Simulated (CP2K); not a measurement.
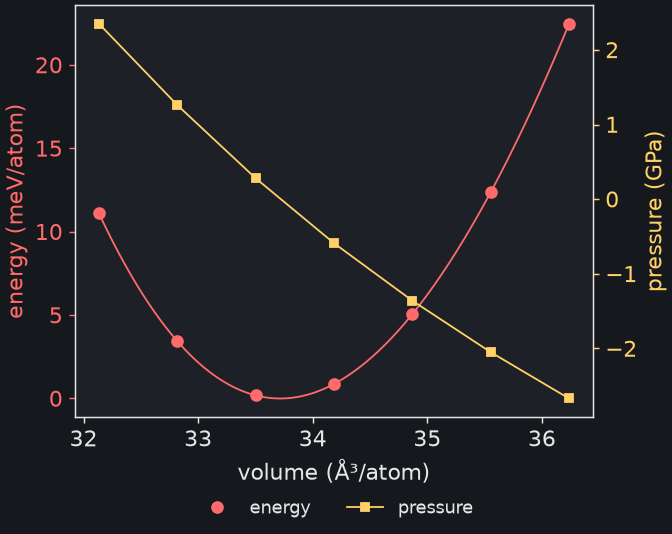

Method: DFT in Gaussian orbitals with a plane-wave density, no spin polarisation; energies at scaled volumes of the given cell, shape and fractions fixed, counted from the fit's minimum, third-order Birch-Murnaghan fit (CP2K 2026.2). Level: PBEsol.

k mesh 7×7×7; occupations Fermi–Dirac; smearing width 0.05 eV; potentials GTH PBE with UZH TZVP basis; density cutoff 6123 eV; program settings ngrids 4, basis sets Bi TZVP-MOLOPT-PBE-GTH-q5, basis sets Tl TZVP-MOLOPT-PBE-GTH-q13, basis sets Te TZVP-MOLOPT-PBE-GTH-q6, cutoff ry 450 Ry.

Cell as given: a = 8.137 Å, b = 8.137 Å, c = 8.137 Å, α = 32.30°, β = 32.30°, γ = 32.30°; 4 atoms.

Caption: Energy and pressure against volume for TlBiTe₂, space group R-3m (No. 166).

A third-order Birch–Murnaghan fit gives V0 = 33.72 Å³/atom, B0 = 43.8 GPa and B′ = 4.7. The energy is 11.11 meV/atom at volume 32.13 Å³/atom and 22.47 meV/atom at 36.24 Å³/atom; the lowest computed point is at volume 33.50 Å³/atom (0.19 meV/atom). The pressure falls from 2.35 GPa at volume 32.13 Å³/atom to −2.67 GPa at 36.24 Å³/atom, and changes sign near 33.72 Å³/atom.

Keep in mind: spin-orbit coupling left out, heavy elements; shape and atomic fractions are frozen while scaling, which makes layered, chain and framework solids too stiff.

Time and hardware: the PBEsol equation of state behind this (4 atoms in its input) took 5.1 min (wall time) on 4 threads of Arm Neoverse V1. The host was shared with other jobs, which can slow a run.
